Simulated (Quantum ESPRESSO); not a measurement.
# Run report: Ta$_{2}$O$_{5}$, band-structure run (part 1 of 3)

The run: band-structure run of Ta$_{2}$O$_{5}$ (Pmmm, 7 atoms in the cell). Method and program: Kohn-Sham DFT of a periodic cell, PBEsol, GBRV 1.5 PBEsol, no spin polarisation (Quantum ESPRESSO 7.5).

The structure derives from an entry of the Crystallography Open Database.

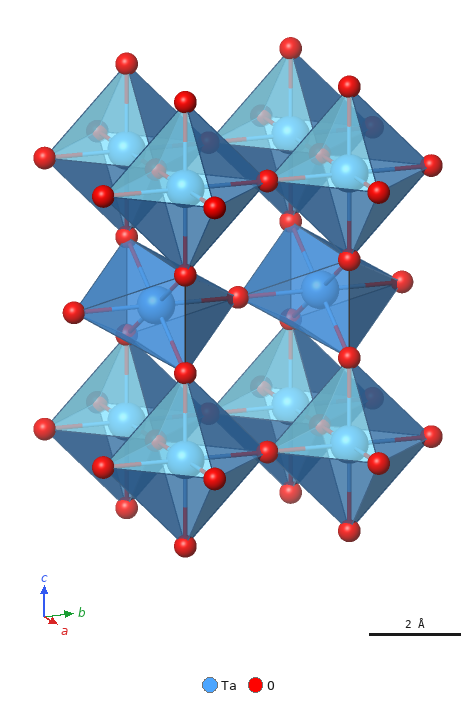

**Figure 1.** The structure as given in the input (polyhedral view of the cell of the calculation, seen slightly off an axis; polyhedra are completed across the faces of the cell). An atom can appear more than once, as a periodic image.

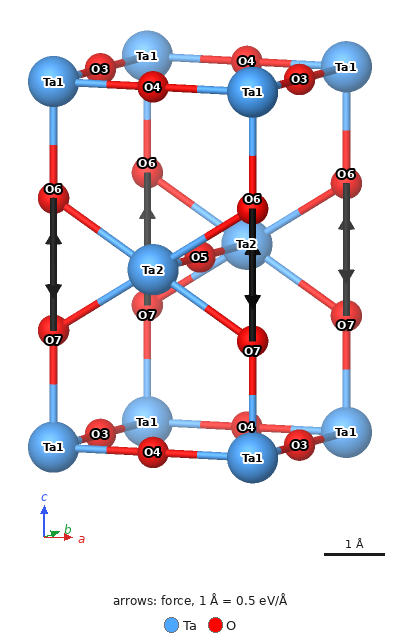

**Figure 2.** Forces on the atoms as black arrows (ball-and-stick view of the cell of the calculation, seen slightly off an axis; atoms are numbered from 1 in the order of the input). The largest act on O6, O7 (0.86 eV/Å). The geometry is not a stationary point of this energy.

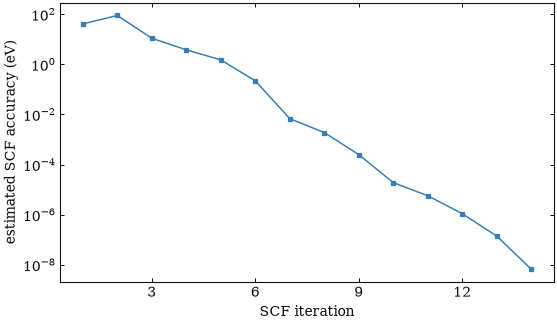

**Figure 3.** Convergence of the self-consistent field: estimated SCF accuracy against the iteration. The field takes 14 iterations in all.

The input that produced these results follows, with the program's output.

The input:
```
&CONTROL
  calculation = 'scf'
  prefix = 'pwscf'
  outdir = './tmp'
  pseudo_dir = './pseudo'
  tprnfor = .true.
  tstress = .true.
  disk_io = 'low'
/
&SYSTEM
  ibrav = 0
  celldm(1) = 8
  nat = 7
  ntyp = 2
  ecutwfc = 56
  ecutrho = 448
  nbnd = 38
  occupations = 'smearing'
  smearing = 'fd'
  degauss = 0.00367493
/
&ELECTRONS
  conv_thr = 1.4d-09
  electron_maxstep = 120
  mixing_beta = 0.5
/
ATOMIC_SPECIES
Ta   180.9479 ta_pbesol_v1.uspp.F.UPF
O     15.9990 o_pbesol_v1.2.uspp.F.UPF
CELL_PARAMETERS alat
  0.8685653700311   0.0000000000000   0.0000000000000
  0.0000000000000   0.9205328384583   0.0000000000000
  0.0000000000000   0.0000000000000   1.4685534145998
ATOMIC_POSITIONS crystal
Ta     0.0000000000    0.0000000000    0.0000000000
Ta     0.5000000000    0.0000000000    0.5000000000
O      0.0000000000    0.5000000000    0.0000000000
O      0.5000000000    0.0000000000    0.0000000000
O      0.5000000000    0.5000000000    0.5000000000
O      0.0000000000    0.0000000000    0.6810000000
O      0.0000000000    0.0000000000    0.3190000000
K_POINTS automatic
7 7 5 0 0 0
```

File bands.in:
```
&CONTROL
  calculation = 'bands'
  prefix = 'pwscf'
  outdir = './tmp'
  pseudo_dir = './pseudo'
  disk_io = 'low'
  verbosity = 'high'
/
&SYSTEM
  ibrav = 0
  celldm(1) = 8
  nat = 7
  ntyp = 2
  ecutwfc = 56
  ecutrho = 448
  nbnd = 38
  occupations = 'smearing'
  smearing = 'fd'
  degauss = 0.00367493
/
&ELECTRONS
  conv_thr = 1d-08
  electron_maxstep = 120
  mixing_beta = 0.5
  diago_full_acc = .true.
  startingwfc = 'random'
/
ATOMIC_SPECIES
Ta   180.9479 ta_pbesol_v1.uspp.F.UPF
O     15.9990 o_pbesol_v1.2.uspp.F.UPF
CELL_PARAMETERS alat
  0.8685653700311   0.0000000000000   0.0000000000000
  0.0000000000000   0.9205328384583   0.0000000000000
  0.0000000000000   0.0000000000000   1.4685534145998
ATOMIC_POSITIONS crystal
Ta     0.0000000000    0.0000000000    0.0000000000
Ta     0.5000000000    0.0000000000    0.5000000000
O      0.0000000000    0.5000000000    0.0000000000
O      0.5000000000    0.0000000000    0.0000000000
O      0.5000000000    0.5000000000    0.5000000000
O      0.0000000000    0.0000000000    0.6810000000
O      0.0000000000    0.0000000000    0.3190000000
K_POINTS crystal
60
 0.0000000000  0.0000000000  0.0000000000 1
 0.1000000000  0.0000000000  0.0000000000 1
 0.2000000000  0.0000000000  0.0000000000 1
 0.3000000000  0.0000000000  0.0000000000 1
 0.4000000000  0.0000000000  0.0000000000 1
 0.5000000000  0.0000000000  0.0000000000 1
 0.5000000000  0.1000000000  0.0000000000 1
 0.5000000000  0.2000000000  0.0000000000 1
 0.5000000000  0.3000000000  0.0000000000 1
 0.5000000000  0.4000000000  0.0000000000 1
 0.5000000000  0.5000000000  0.0000000000 1
 0.4000000000  0.5000000000  0.0000000000 1
 0.3000000000  0.5000000000  0.0000000000 1
 0.2000000000  0.5000000000  0.0000000000 1
 0.1000000000  0.5000000000  0.0000000000 1
 0.0000000000  0.5000000000  0.0000000000 1
 0.0000000000  0.4000000000  0.0000000000 1
 0.0000000000  0.3000000000  0.0000000000 1
 0.0000000000  0.2000000000  0.0000000000 1
 0.0000000000  0.1000000000  0.0000000000 1
 0.0000000000  0.0000000000  0.0000000000 1
 0.0000000000  0.0000000000  0.1666666667 1
 0.0000000000  0.0000000000  0.3333333333 1
 0.0000000000  0.0000000000  0.5000000000 1
 0.0833333333  0.0000000000  0.5000000000 1
 0.1666666667  0.0000000000  0.5000000000 1
 0.2500000000  0.0000000000  0.5000000000 1
 0.3333333333  0.0000000000  0.5000000000 1
 0.4166666667  0.0000000000  0.5000000000 1
 0.5000000000  0.0000000000  0.5000000000 1
 0.5000000000  0.1000000000  0.5000000000 1
 0.5000000000  0.2000000000  0.5000000000 1
 0.5000000000  0.3000000000  0.5000000000 1
 0.5000000000  0.4000000000  0.5000000000 1
 0.5000000000  0.5000000000  0.5000000000 1
 0.4166666667  0.5000000000  0.5000000000 1
 0.3333333333  0.5000000000  0.5000000000 1
 0.2500000000  0.5000000000  0.5000000000 1
 0.1666666667  0.5000000000  0.5000000000 1
 0.0833333333  0.5000000000  0.5000000000 1
 0.0000000000  0.5000000000  0.5000000000 1
 0.0000000000  0.4166666667  0.5000000000 1
 0.0000000000  0.3333333333  0.5000000000 1
 0.0000000000  0.2500000000  0.5000000000 1
 0.0000000000  0.1666666667  0.5000000000 1
 0.0000000000  0.0833333333  0.5000000000 1
 0.0000000000  0.0000000000  0.5000000000 1
 0.0000000000  0.5000000000  0.0000000000 1
 0.0000000000  0.5000000000  0.1666666667 1
 0.0000000000  0.5000000000  0.3333333333 1
 0.0000000000  0.5000000000  0.5000000000 1
 0.5000000000  0.0000000000  0.5000000000 1
 0.5000000000  0.0000000000  0.3333333333 1
 0.5000000000  0.0000000000  0.1666666667 1
 0.5000000000  0.0000000000  0.0000000000 1
 0.5000000000  0.5000000000  0.0000000000 1
 0.5000000000  0.5000000000  0.1250000000 1
 0.5000000000  0.5000000000  0.2500000000 1
 0.5000000000  0.5000000000  0.3750000000 1
 0.5000000000  0.5000000000  0.5000000000 1
```

Launched with:
```bash
OMP_NUM_THREADS=1 mpirun -n 2 pw.x -nk 2 -in pw.in > pw.out
OMP_NUM_THREADS=1 mpirun -n 2 pw.x -nk 2 -in bands.in > bands.out
```

What the program printed:
```
This program is part of the open-source Quantum ESPRESSO suite
     for quantum simulation of materials; please cite
         "P. Giannozzi et al., J. Phys.:Condens. Matter 21 395502 (2009);
         "P. Giannozzi et al., J. Phys.:Condens. Matter 29 465901 (2017);
         "P. Giannozzi et al., J. Chem. Phys. 152 154105 (2020);
          URL
     in publications or presentations arising from this work. More details at

     Message from routine setup:
     using ibrav=0 with symmetry is DISCOURAGED, use correct ibrav instead

     K-points division:     npool     =       2
     Subspace diagonalization in iterative solution of the eigenvalue problem:
     a serial algorithm will be used

     G-vector sticks info
     --------------------
     sticks:   dense  smooth     PW     G-vecs:    dense   smooth      PW
     Sum        1819     915    259                96277    34029    5293

     Using Slab Decomposition

     bravais-lattice index     =            0
     lattice parameter (alat)  =       8.0000  a.u.
     unit-cell volume          =     601.1758 (a.u.)^3
     number of atoms/cell      =            7
     number of atomic types    =            2
     number of electrons       =        56.00
     number of Kohn-Sham states=           38
     kinetic-energy cutoff     =      56.0000  Ry
     charge density cutoff     =     448.0000  Ry
     scf convergence threshold =      1.4E-09
     mixing beta               =       0.5000
     number of iterations used =            8  plain     mixing
     Exchange-correlation= SLA  PW   PSX  PSC
                           (   1   4  10   8   0   0   0)

     celldm(1)=   8.000000  celldm(2)=   0.000000  celldm(3)=   0.000000
     celldm(4)=   0.000000  celldm(5)=   0.000000  celldm(6)=   0.000000

     crystal axes: (cart. coord. in units of alat)
               a(1) = (   0.868565   0.000000   0.000000 )
               a(2) = (   0.000000   0.920533   0.000000 )
               a(3) = (   0.000000   0.000000   1.468553 )

     reciprocal axes: (cart. coord. in units 2 pi/alat)
               b(1) = (  1.151324  0.000000  0.000000 )
               b(2) = (  0.000000  1.086327  0.000000 )
               b(3) = (  0.000000  0.000000  0.680942 )

     PseudoPot. # 1 for Ta read from file:
     ta_pbesol_v1.uspp.F.UPF
     Pseudo is Ultrasoft + core correction, Zval = 13.0
     Generated by new atomic code, or converted to UPF format
     Using radial grid of  921 points,  7 beta functions with:
                l(1) =   0
                l(2) =   0
                l(3) =   1
                l(4) =   1
                l(5) =   2
                l(6) =   2
                l(7) =   3
     Q(r) pseudized with  6 coefficients,  rinner =    1.300   1.300   1.300
                                                       1.300   1.300   1.300
                                                       1.300

     PseudoPot. # 2 for O  read from file:
     o_pbesol_v1.2.uspp.F.UPF
     Pseudo is Ultrasoft + core correction, Zval =  6.0
     Generated by new atomic code, or converted to UPF format
     Using radial grid of  737 points,  5 beta functions with:
                l(1) =   0
                l(2) =   0
                l(3) =   1
                l(4) =   1
                l(5) =   2
     Q(r) pseudized with  8 coefficients,  rinner =    0.900   0.900   0.900
                                                       0.900   0.900

     atomic species   valence    mass     pseudopotential
     Ta               13.00   180.94790     Ta( 1.00)
     O                 6.00    15.99900     O ( 1.00)

      8 Sym. Ops., with inversion, found

   Cartesian axes

     site n.     atom                  positions (alat units)
         1        Ta     tau(   1) = (   0.0000000   0.0000000   0.0000000  )
         2        Ta     tau(   2) = (   0.4342827   0.0000000   0.7342767  )
         3        O      tau(   3) = (   0.0000000   0.4602664   0.0000000  )
         4        O      tau(   4) = (   0.4342827   0.0000000   0.0000000  )
         5        O      tau(   5) = (   0.4342827   0.4602664   0.7342767  )
         6        O      tau(   6) = (   0.0000000   0.0000000   1.0000849  )
         7        O      tau(   7) = (   0.0000000   0.0000000   0.4684685  )

     number of k points=    48  Fermi-Dirac smearing, width (Ry)=  0.0037
                       cart. coord. in units 2pi/alat
        k(    1) = (   0.0000000   0.0000000   0.0000000), wk =   0.0081633
        k(    2) = (   0.0000000   0.0000000   0.1361884), wk =   0.0163265
        k(    3) = (   0.0000000   0.0000000   0.2723769), wk =   0.0163265
        k(    4) = (   0.0000000   0.1551896   0.0000000), wk =   0.0163265
        k(    5) = (   0.0000000   0.1551896   0.1361884), wk =   0.0326531
        k(    6) = (   0.0000000   0.1551896   0.2723769), wk =   0.0326531
        k(    7) = (   0.0000000   0.3103792   0.0000000), wk =   0.0163265
        k(    8) = (   0.0000000   0.3103792   0.1361884), wk =   0.0326531
        k(    9) = (   0.0000000   0.3103792   0.2723769), wk =   0.0326531
        k(   10) = (   0.0000000   0.4655689   0.0000000), wk =   0.0163265
        k(   11) = (   0.0000000   0.4655689   0.1361884), wk =   0.0326531
        k(   12) = (   0.0000000   0.4655689   0.2723769), wk =   0.0326531
        k(   13) = (   0.1644748   0.0000000   0.0000000), wk =   0.0163265
        k(   14) = (   0.1644748   0.0000000   0.1361884), wk =   0.0326531
        k(   15) = (   0.1644748   0.0000000   0.2723769), wk =   0.0326531
        k(   16) = (   0.1644748   0.1551896   0.0000000), wk =   0.0326531
        k(   17) = (   0.1644748   0.1551896   0.1361884), wk =   0.0653061
        k(   18) = (   0.1644748   0.1551896   0.2723769), wk =   0.0653061
        k(   19) = (   0.1644748   0.3103792   0.0000000), wk =   0.0326531
        k(   20) = (   0.1644748   0.3103792   0.1361884), wk =   0.0653061
        k(   21) = (   0.1644748   0.3103792   0.2723769), wk =   0.0653061
        k(   22) = (   0.1644748   0.4655689   0.0000000), wk =   0.0326531
        k(   23) = (   0.1644748   0.4655689   0.1361884), wk =   0.0653061
        k(   24) = (   0.1644748   0.4655689   0.2723769), wk =   0.0653061
        k(   25) = (   0.3289497   0.0000000   0.0000000), wk =   0.0163265
        k(   26) = (   0.3289497   0.0000000   0.1361884), wk =   0.0326531
        k(   27) = (   0.3289497   0.0000000   0.2723769), wk =   0.0326531
        k(   28) = (   0.3289497   0.1551896   0.0000000), wk =   0.0326531
        k(   29) = (   0.3289497   0.1551896   0.1361884), wk =   0.0653061
        k(   30) = (   0.3289497   0.1551896   0.2723769), wk =   0.0653061
        k(   31) = (   0.3289497   0.3103792   0.0000000), wk =   0.0326531
        k(   32) = (   0.3289497   0.3103792   0.1361884), wk =   0.0653061
        k(   33) = (   0.3289497   0.3103792   0.2723769), wk =   0.0653061
        k(   34) = (   0.3289497   0.4655689   0.0000000), wk =   0.0326531
        k(   35) = (   0.3289497   0.4655689   0.1361884), wk =   0.0653061
        k(   36) = (   0.3289497   0.4655689   0.2723769), wk =   0.0653061
        k(   37) = (   0.4934245   0.0000000   0.0000000), wk =   0.0163265
        k(   38) = (   0.4934245   0.0000000   0.1361884), wk =   0.0326531
        k(   39) = (   0.4934245   0.0000000   0.2723769), wk =   0.0326531
        k(   40) = (   0.4934245   0.1551896   0.0000000), wk =   0.0326531
        k(   41) = (   0.4934245   0.1551896   0.1361884), wk =   0.0653061
        k(   42) = (   0.4934245   0.1551896   0.2723769), wk =   0.0653061
        k(   43) = (   0.4934245   0.3103792   0.0000000), wk =   0.0326531
        k(   44) = (   0.4934245   0.3103792   0.1361884), wk =   0.0653061
        k(   45) = (   0.4934245   0.3103792   0.2723769), wk =   0.0653061
        k(   46) = (   0.4934245   0.4655689   0.0000000), wk =   0.0326531
        k(   47) = (   0.4934245   0.4655689   0.1361884), wk =   0.0653061
        k(   48) = (   0.4934245   0.4655689   0.2723769), wk =   0.0653061

     Dense  grid:    96277 G-vectors     FFT dimensions: (  48,  50,  80)

     Smooth grid:    34029 G-vectors     FFT dimensions: (  36,  36,  60)

     Initial potential from superposition of free atoms

     starting charge      55.9980, renormalised to      56.0000

     negative rho (up, down):  1.888E-01 0.000E+00
     Starting wfcs are   46 randomized atomic wfcs

     Self-consistent Calculation

     iteration #  1     ecut=    56.00 Ry     beta= 0.50
     Davidson diagonalization with overlap
     ethr =  1.00E-02,  avg # of iterations =  2.1

     negative rho (up, down):  1.931E-01 0.000E+00

     total energy              =    -444.09893149 Ry
     estimated scf accuracy    <       3.02572916 Ry

     iteration #  2     ecut=    56.00 Ry     beta= 0.50
     Davidson diagonalization with overlap
     ethr =  5.40E-03,  avg # of iterations =  2.6

     negative rho (up, down):  1.949E-01 0.000E+00

     total energy              =    -443.69845191 Ry
     estimated scf accuracy    <       6.51853136 Ry

     iteration #  3     ecut=    56.00 Ry     beta= 0.50
     Davidson diagonalization with overlap
     ethr =  5.40E-03,  avg # of iterations =  2.0

     negative rho (up, down):  1.958E-01 0.000E+00

     total energy              =    -445.25331513 Ry
     estimated scf accuracy    <       0.79630551 Ry

     iteration #  4     ecut=    56.00 Ry     beta= 0.50
     Davidson diagonalization with overlap
     ethr =  1.42E-03,  avg # of iterations =  1.3

     negative rho (up, down):  1.970E-01 0.000E+00

     total energy              =    -445.23966536 Ry
     estimated scf accuracy    <       0.27856236 Ry

     iteration #  5     ecut=    56.00 Ry     beta= 0.50
     Davidson diagonalization with overlap
     ethr =  4.97E-04,  avg # of iterations =  1.4

     negative rho (up, down):  1.984E-01 0.000E+00

     total energy              =    -445.21299658 Ry
     estimated scf accuracy    <       0.10865952 Ry

     iteration #  6     ecut=    56.00 Ry     beta= 0.50
     Davidson diagonalization with overlap
     ethr =  1.94E-04,  avg # of iterations =  2.8

     negative rho (up, down):  1.993E-01 0.000E+00

     total energy              =    -445.21425968 Ry
     estimated scf accuracy    <       0.01650467 Ry

     iteration #  7     ecut=    56.00 Ry     beta= 0.50
     Davidson diagonalization with overlap
     ethr =  2.95E-05,  avg # of iterations =  5.4

     negative rho (up, down):  1.994E-01 0.000E+00

     total energy              =    -445.21702293 Ry
     estimated scf accuracy    <       0.00050084 Ry

     iteration #  8     ecut=    56.00 Ry     beta= 0.50
     Davidson diagonalization with overlap
     ethr =  8.94E-07,  avg # of iterations =  4.2

     negative rho (up, down):  1.995E-01 0.000E+00

     total energy              =    -445.21713059 Ry
     estimated scf accuracy    <       0.00014067 Ry

     iteration #  9     ecut=    56.00 Ry     beta= 0.50
     Davidson diagonalization with overlap
     ethr =  2.51E-07,  avg # of iterations =  2.0

     negative rho (up, down):  1.995E-01 0.000E+00

     total energy              =    -445.21714101 Ry
     estimated scf accuracy    <       0.00001837 Ry

     iteration # 10     ecut=    56.00 Ry     beta= 0.50
     Davidson diagonalization with overlap
     ethr =  3.28E-08,  avg # of iterations =  2.1

     negative rho (up, down):  1.995E-01 0.000E+00

     total energy              =    -445.21714514 Ry
     estimated scf accuracy    <       0.00000140 Ry

     iteration # 11     ecut=    56.00 Ry     beta= 0.50
     Davidson diagonalization with overlap
     ethr =  2.50E-09,  avg # of iterations =  2.4

     negative rho (up, down):  1.995E-01 0.000E+00

     total energy              =    -445.21714533 Ry
     estimated scf accuracy    <       0.00000042 Ry

     iteration # 12     ecut=    56.00 Ry     beta= 0.50
     Davidson diagonalization with overlap
     ethr =  7.55E-10,  avg # of iterations =  2.0

     negative rho (up, down):  1.995E-01 0.000E+00

     total energy              =    -445.21714539 Ry
     estimated scf accuracy    <       0.00000008 Ry

     iteration # 13     ecut=    56.00 Ry     beta= 0.50
     Davidson diagonalization with overlap
     ethr =  1.40E-10,  avg # of iterations =  2.0

     negative rho (up, down):  1.995E-01 0.000E+00

     total energy              =    -445.21714541 Ry
     estimated scf accuracy    <       0.00000001 Ry

     iteration # 14     ecut=    56.00 Ry     beta= 0.50
     Davidson diagonalization with overlap
     ethr =  1.90E-11,  avg # of iterations =  1.7

     negative rho (up, down):  1.995E-01 0.000E+00

     End of self-consistent calculation

          k = 0.0000 0.0000 0.0000 (  4263 PWs)   bands (ev):

   -61.0421 -58.3690 -27.6040 -27.3217 -27.2231 -25.2909 -25.1991 -24.8564
   -10.2752  -9.6653  -9.4660  -8.0618  -7.7780   1.7138   2.8407   4.9885
     5.1591   5.1680   5.5490   6.1613   6.2424   6.6668   6.8368   7.1466
     7.4989   8.1719   8.2446   8.4343   9.4082   9.8292  10.2195  11.2333
    11.4215  12.7444  14.1019  14.9184  15.7144  16.9635

          k = 0.0000 0.0000 0.1362 (  4242 PWs)   bands (ev):

   -61.0420 -58.3690 -27.6030 -27.3217 -27.2230 -25.2910 -25.2009 -24.8564
   -10.1715  -9.6832  -9.4316  -8.2619  -7.7670   2.0946   2.9146   4.8748
     5.0939   5.1706   5.6006   6.0324   6.2856   6.6497   6.8109   7.0637
     7.0996   7.9468   8.2346   8.4330   9.7261   9.8351  10.3163  11.4115
    11.4937  12.6124  14.4378  15.0227  15.5168  16.8220

          k = 0.0000 0.0000 0.2724 (  4260 PWs)   bands (ev):

   -61.0421 -58.3690 -27.6015 -27.3217 -27.2229 -25.2912 -25.2040 -24.8564
    -9.9480  -9.7474  -9.3165  -8.6489  -7.7608   2.9049   3.0554   4.6660
     5.0139   5.1835   5.6569   5.8271   6.0394   6.3635   6.6220   6.7628
     7.0422   7.8111   8.2200   8.4307   9.8449  10.2348  10.4927  11.3953
    11.9489  12.3794  14.7596  15.1500  15.4192  16.1742

          k = 0.0000 0.1552 0.0000 (  4275 PWs)   bands (ev):
```

The PBEsol band structure behind this (7 atoms in its input) took 1.8 min (wall time) on 2 MPI ranks of Intel Xeon 6975P-C (Granite Rapids). The host was shared, so the time is rough.
